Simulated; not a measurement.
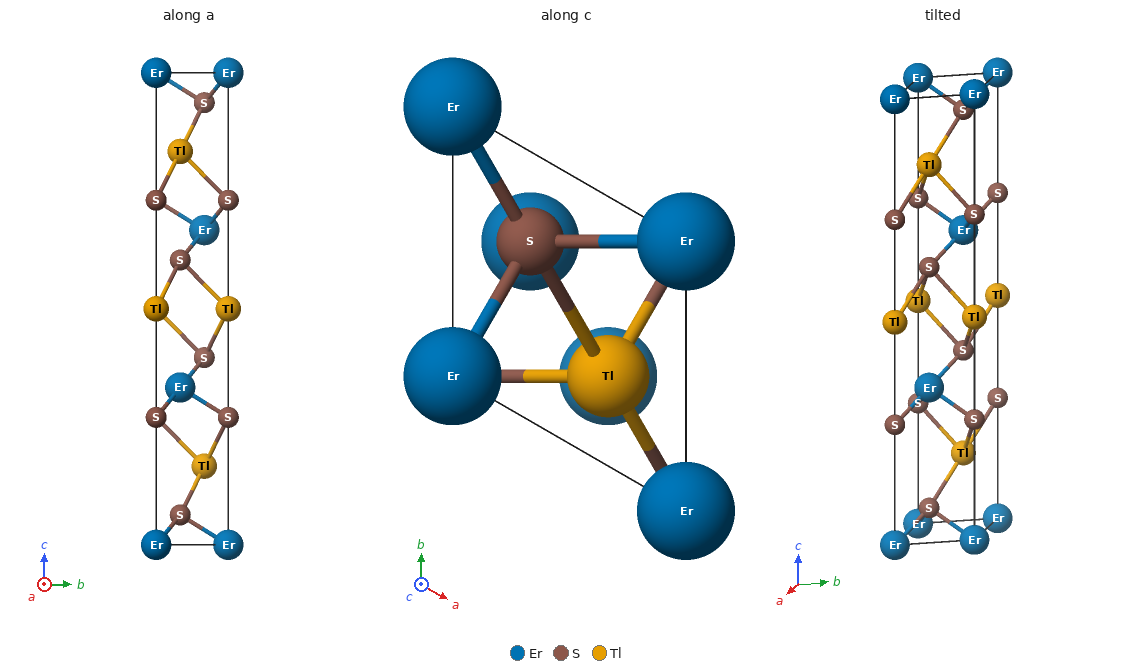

A ball-and-stick picture of a crystal structure, seen along the a axis, along the c axis and slightly off an axis. The parallelepiped is the conventional unit cell.

What is the formula unit?

ErTlS₂. The cell holds 3 Er, 3 Tl, 6 S, counting shared atoms by their share.

Identify the Bravais lattice.

Rhombohedral (trigonal R) lattice; the crystal system is trigonal.

What is the Hermann-Mauguin symbol of the space group?

R-3m (No. 166), with Er on 3a, S on 6c and Tl on 3b.

About the cell: it is a structure as deposited in the Crystallography Open Database, scaled to 96.1 % of the listed volume, and it is unrelaxed. The program was used for an electronic-structure calculation on it.

At this level of theory the cell isn't at rest (compressed, at 5 GPa), so its distances can differ from those at equilibrium, the more so the softer the solid.

Cost: the run behind this (8 atoms in its input) took 17 min on one thread (processor not recorded). The program was a development build.
